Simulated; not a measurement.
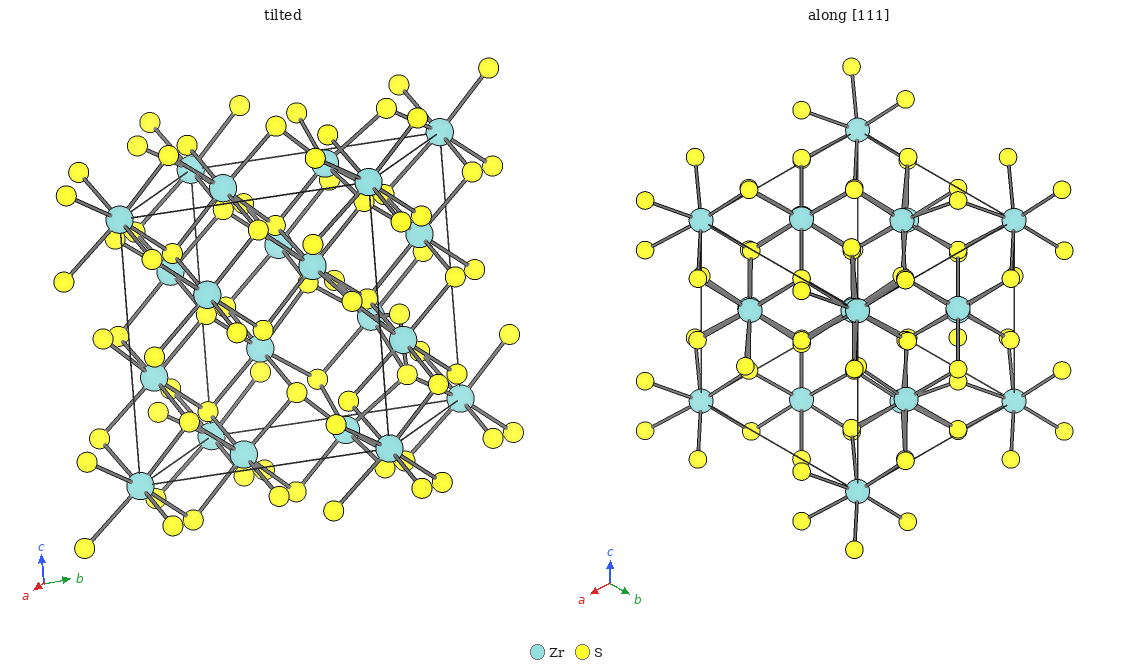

The figure gives a ball-and-stick picture of the atoms, viewed slightly off an axis and along [111]. The frame is the simulation cell; atoms at its boundary are shown with their periodic copies. A few atoms beyond the faces are included. Cell: a = 9.296 Å, b = 9.296 Å, c = 9.296 Å, α = 72.98°, β = 72.98°, γ = 72.98°.

What is this?

- The formula is Zr9S19.
- All rotations and mirrors are lost; the group is P1.
- The cell holds 28 atoms (9 Zr, 19 S), Z = 1.
- The bonds build Zr9S19 layers parallel to (111).

Its origin is a structure listed in the Materials Project, repeated into a supercell with a point defect put in. The atoms were relaxed in a fixed cell with DFT PBE, scalar-relativistic, plane waves, PAW.

The PBE relaxation behind this (28 atoms in its input) needed 6.1 min of wall time on 4 threads of Intel Xeon Platinum 8488C (Sapphire Rapids), with a peak memory of 2.4 GiB. The host was shared, and the program was a development build.
